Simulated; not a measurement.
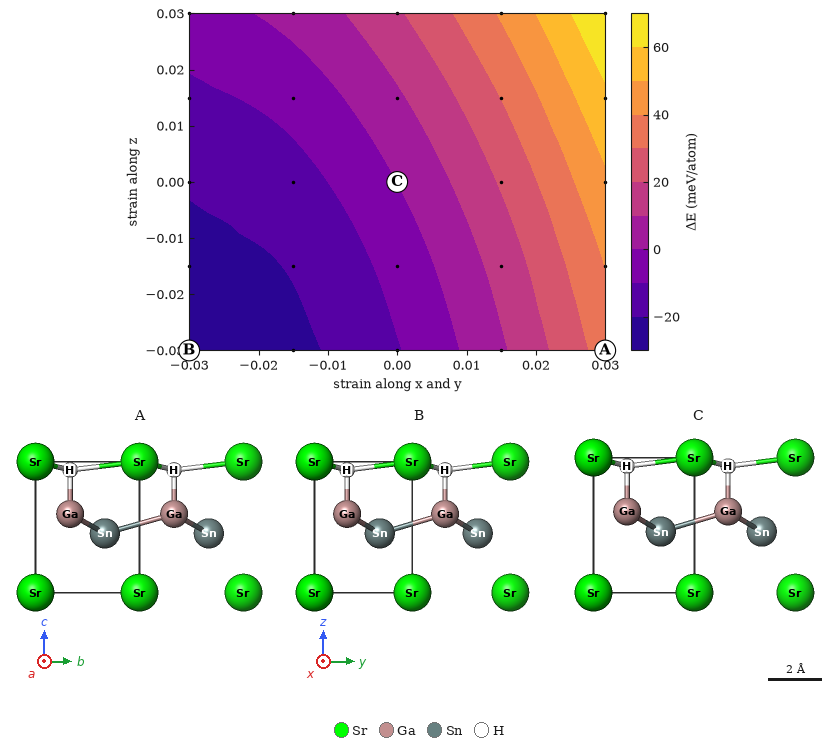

Solid SrGaSnH (P3m1): the cell is strained equally along x and y and separately along z, with the atoms kept at their fractional coordinates. x, y and z are the Cartesian axes of the input. The map is interpolated between the computed points (dots). The lettered frames are marked on it. The picture is a ball-and-stick view of the cell of the calculation, repeated 2 × 2 × 1 with one cell outlined, seen along the a axis.

Method: DFT LDA, scalar-relativistic, plane waves, PAW. Set-up: plane-wave cutoff 420 eV; k-point mesh 12 × 12 × 8; occupations gaussian; smearing width 0.03 eV; no spin polarisation. Energies (free energies at the smearing named) are counted from the cell as listed in its source, which wasn't relaxed.

Describe the energy landscape.

Answer. In pairs of (strain along x and y; strain along z): the lowest computed point lies at (−0.030, −0.030) (−25.4 meV/atom), the highest at (0.030, 0.030) (69.5 meV/atom). It lies on the edge of the grid, so the true minimum may be outside the range scanned. The pressure runs from −6.4 GPa at (0.030, 0.030) to 0.2 GPa at (−0.030, −0.030). The band gap on the mesh, 0.25 eV in the reference, closes at 5 of the 25 computed points. The frames lie at A (0.030, −0.030): 34.0 meV/atom, B (−0.030, −0.030): −25.4 meV/atom, C (0.000, 0.000): 0.0 meV/atom.

Run times: 25 of the runs behind this (LDA single point; inputs of 4 atoms) took 30 to 44 s of wall time each (median 32 s), on one thread of Arm Neoverse V1. Launch command: `dft run input.yaml --threads 1 --pin off --max-ram 2560MiB --backend cpu --events-out ev --progress --plain --runs-dir out`. The hosts were shared, so the times are rough. The program was a development build.
